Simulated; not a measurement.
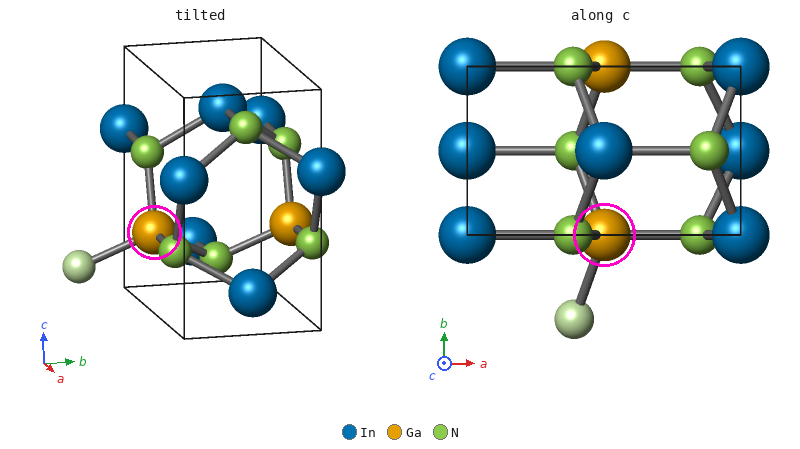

The figure gives a ball-and-stick picture of the atoms, viewed slightly off an axis and along the c axis. The lines enclose the conventional unit cell; boundary atoms appear with their images. The neighbours of the ringed atom that lie outside the box are added in fainter colours.

Cell dimensions are a = 5.59 Å, b = 3.45 Å, c = 6.00 Å, α = 90.00°, β = 90.09°, γ = 90.00°.

Bonding distances used: Ga–N up to 2.47 Å, In–N up to 2.71 Å (cut-off distances).

> What is the chemical formula?

In3GaN4. The cell holds 3 In, 1 Ga, 4 N, counting shared atoms by their share.

> What sits at the ringed site, and what is around it?

It is the only gallium atom in the cell, bonded to four N in a tetrahedral arrangement at about 1.9 to 2.0 Å.

> Give the space group.

Pm (No. 6).

> How do the bonded atoms link up through the crystal?

The bonds build a three-dimensional framework.

Origin of the cell: a structure listed in the Materials Project, with elements exchanged, so it need not be a known form of the compound. The structure drawn was relaxed with DFT r2SCAN, scalar-relativistic, plane waves, PAW.

The r2SCAN cell relaxation behind this (16 atoms in its input) took 7.5 min (wall time) on 2 threads of virtual AMD Turin (Zen 5), with a peak memory of 2.9 GiB. The command was `dft run input.yaml --threads 2 --pin off --max-ram 5120MiB --backend cpu --events-out ev --progress --plain --runs-dir out`. The host was shared, so the time is rough. The program was a development build.
